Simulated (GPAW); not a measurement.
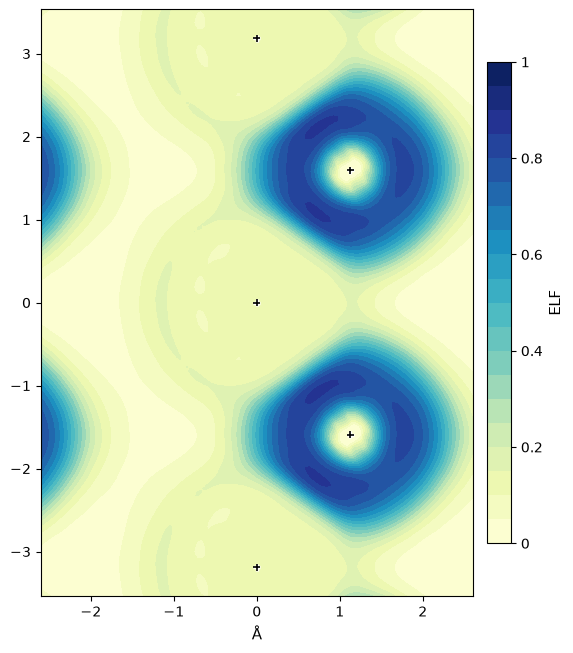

The electron localisation function on a plane through atoms (crosses mark nuclei in the plane).

All numbers below come from GPAW 26.7.0, Kohn-Sham DFT of a periodic cell, PBE, GPAW PAW data sets (gpaw-data 1.2.1).

Candidates:
A. C, a = 2.52 Å, b = 2.52 Å, c = 4.12 Å, α = 90.00°, β = 90.00°, γ = 120.00°. Space group P6₃/mmc; computed pressure about 3 GPa in this cell.
B. GaN, a = 4.51 Å, b = 4.51 Å, c = 4.51 Å, α = 90.00°, β = 90.00°, γ = 90.00°. Space group F-43m; a cell that goes back to a database of computed crystals (as listed there, or changed since), not necessarily the ambient phase; computed pressure about 13 GPa in this cell.
C. HfH$_{2}$, a = 3.48 Å, b = 3.48 Å, c = 4.36 Å, α = 90.00°, β = 90.00°, γ = 90.00°. Space group I4/mmm.

Which candidate gave the map?

Candidate B: GaN on the (011) plane of the conventional cell, which holds Ga and N. Ga–N (1.95 Å): the ELF peaks at about 0.85 in the valence shell of N, 0.7 Å from its nucleus, and is about 0.35 at the midpoint.

Cost: 3 timed runs behind this (PBE single point; inputs of 2 to 4 atoms) took 11 to 44 s of wall time each, on one thread of various Arm Neoverse and Intel Xeon processors. The hosts were shared with other jobs.
